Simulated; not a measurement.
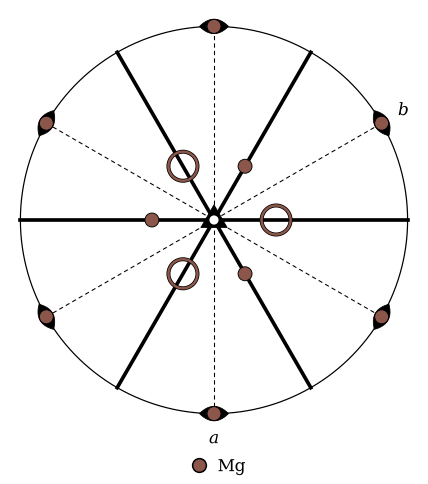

For Mg, the geometry relaxed with DFT r2SCAN, scalar-relativistic, plane waves, PAW: directions from one magnesium atom at (0, 0, 0) to its bonded neighbours, in stereographic projection down c (filled: above the plane of the page or in it, open: below). All values are computed from the atomic coordinates in the standard setting (tolerance 0.002 Å).

Neighbours are counted up to 3.44 Å for Mg. The symmetry elements of the site are drawn in: heavy lines are mirror planes (a heavy rim: a mirror in the plane of the page); lens, triangle, square and hexagon are 2-, 3-, 4- and 6-fold axes, a lens in an open square is −4, a triangle in an open hexagon −6; thin dashed diameters join the ends of axes that lie in the page; a small open circle marks inversion.

```
CELL_PARAMETERS angstrom
3.18773 0.00000 0.00000
-1.59386 2.76065 0.00000
0.00000 0.00000 23.12564
ATOMIC_POSITIONS crystal
Mg 0.00000 0.00000 0.00000
Mg 0.33333 0.66667 0.88869
Mg 0.00000 0.00000 0.77797
Mg 0.66667 0.33333 0.33333
Mg 0.00000 0.00000 0.22203
Mg 0.66667 0.33333 0.11131
Mg 0.33333 0.66667 0.66667
Mg 0.66667 0.33333 0.55536
Mg 0.33333 0.66667 0.44464
```

How many neighbours are there, and at what angles?

Answer. 12: 6 Mg at 3.16 Å, 6 Mg at 3.19 Å. Angles between bonds: 60° (24×), 90° (12×), 120° (24×), 180° (6×).

What is the site's symmetry in the crystal?

Answer. Point group -3m (D3d), order 12: one threefold axis, three twofold axes, three mirror planes, an inversion centre. In R-3m (No. 166, hexagonal axes) this is Wyckoff position 3a.

Timing: a run of the r2SCAN cell relaxation behind this (3 atoms in its input) took 45 s (wall time) on one thread (processor not recorded). The command was `dft run input.yaml --threads 1 --pin off --max-ram 3072MiB --backend cpu --events-out ev --progress --plain --runs-dir out`. The program was a development build.
